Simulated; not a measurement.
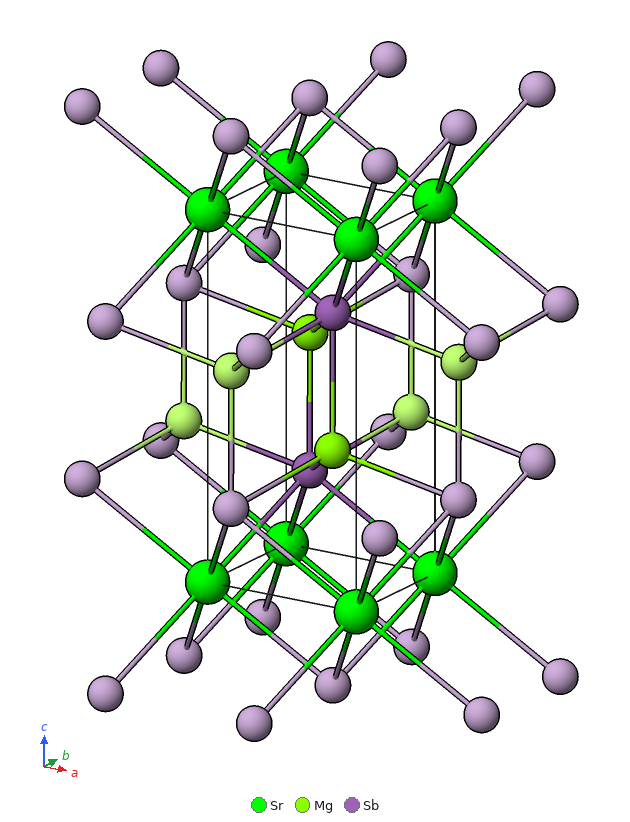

An orthographic ball-and-stick view of the structure, slightly off an axis. The conventional unit cell is outlined; an atom on or near a face, edge or corner is repeated at each equivalent position. The first bonded neighbours in the surrounding cells are also shown, in fainter colours.

SrMg2Sb2, space group P-1 (No. 2), a = 4.621 Å, b = 4.726 Å, c = 7.862 Å, α = 90.00°, β = 90.00°, γ = 117.82°. Source of the structure: a structure based on an entry of the Crystallography Open Database. The cell was then strained or its atoms displaced on purpose. It went into a calculation with the program.

This one geometry was computed with an electronic-structure code (DFT, plane waves, PAW) at three levels of theory: r2SCAN, PBE and HSE06. It was relaxed with r2SCAN and then strained.

### How does the band gap change with the level of theory?

PBE: a gap of 0.67 eV, indirect; r2SCAN: a gap of 1.02 eV, indirect; HSE06: a gap of 1.17 eV, indirect.

### Collect the results in a table.

| level | cutoff (eV) | k-mesh of the run's cell | gap (eV) | pressure (GPa) |
| --- | --- | --- | --- | --- |
| r2SCAN | 500 | 6×6×4 | 1.02 | 0.0 |
| PBE | 420 | 6×6×4 | 0.67 | 0.6 |
| HSE06 | 420 | 6×6×2 | 1.17 | -0.1 |

Gaps are taken on the k-mesh, the band path or extra points of each run.

Wall time of the runs with 5 atoms in the input: PBE single point, 6.8 s; r2SCAN single point, 16 s; HSE06 single point, 2.7 min. They ran on 4 threads of Arm Neoverse V2. The times give a sense of scale, and aren't a controlled comparison. The hosts were shared, so the times are rough. The program was a development build.
